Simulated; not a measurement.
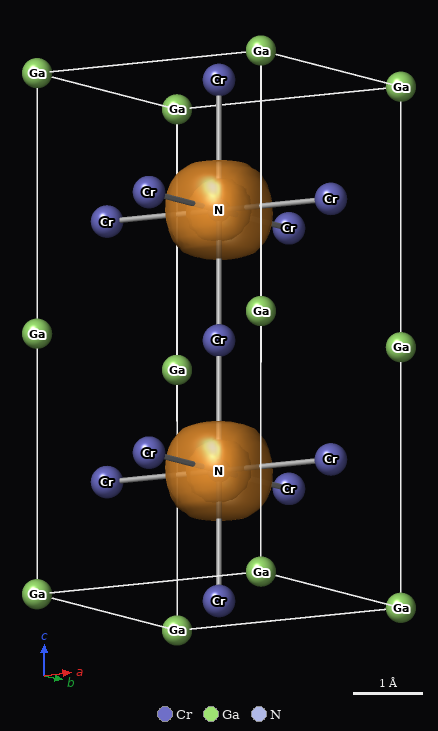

Cr3GaN. Isosurface of the ELF at 0.7 (orange), seen at an oblique angle. Core shells and regions of very low density are left out. Sticks mark near contacts.

Space group Pm-3m; a structure from a database of computed crystals, not necessarily the ambient phase; the program warned that a starting moment wasn't kept; spin-polarised, but the moments vanished.

Theory: DFT PBE, scalar-relativistic, plane waves, PAW.

Core electrons are frozen (PAW), and the valence fields are smoothed inside the atomic spheres.

```yaml
crystal:
  lattice:
    - [3.82920, 0.00000, 0.00000]
    - [0.00000, 3.82920, 0.00000]
    - [0.00000, 0.00000, 7.65840]
  atoms:
    - { symbol: Cr, position: [0.50000, 0.00000, 0.25000] }
    - { symbol: Cr, position: [0.00000, 0.50000, 0.25000] }
    - { symbol: Cr, position: [0.50000, 0.50000, 0.00000] }
    - { symbol: Ga, position: [0.00000, 0.00000, 0.00000] }
    - { symbol: N, position: [0.50000, 0.50000, 0.25000] }
    - { symbol: Cr, position: [0.50000, 0.00000, 0.75000] }
    - { symbol: Cr, position: [0.00000, 0.50000, 0.75000] }
    - { symbol: Cr, position: [0.50000, 0.50000, 0.50000] }
    - { symbol: Ga, position: [0.00000, 0.00000, 0.50000] }
    - { symbol: N, position: [0.50000, 0.50000, 0.75000] }
```

### Where are the electrons localised?

The surface consists of two regions wrapped around N (the valence shell of each), counted in one cell of 10 atoms. Regions shared between cells count once. Profiles from the grid: Cr–N (1.91 Å): the ELF peaks at about 0.80 in the valence shell of N, 0.6 Å from its nucleus, and is about 0.25 at the midpoint (no shared electron pair shows on this line). Cr–Ga (2.71 Å): the ELF is about 0.35 at the midpoint.

Time and hardware: the PBE single point behind this (10 atoms in its input) needed 2.6 min (wall time) on one thread of Intel Xeon at 2.8 GHz (Skylake/Cascade Lake), with a peak memory of 0.94 GiB. The command was `dft run input.yaml --threads 1 --pin off --max-ram 2560MiB --backend cpu --events-out ev --progress --plain --runs-dir out`. The host was shared, so the time is rough. The program was a development build.
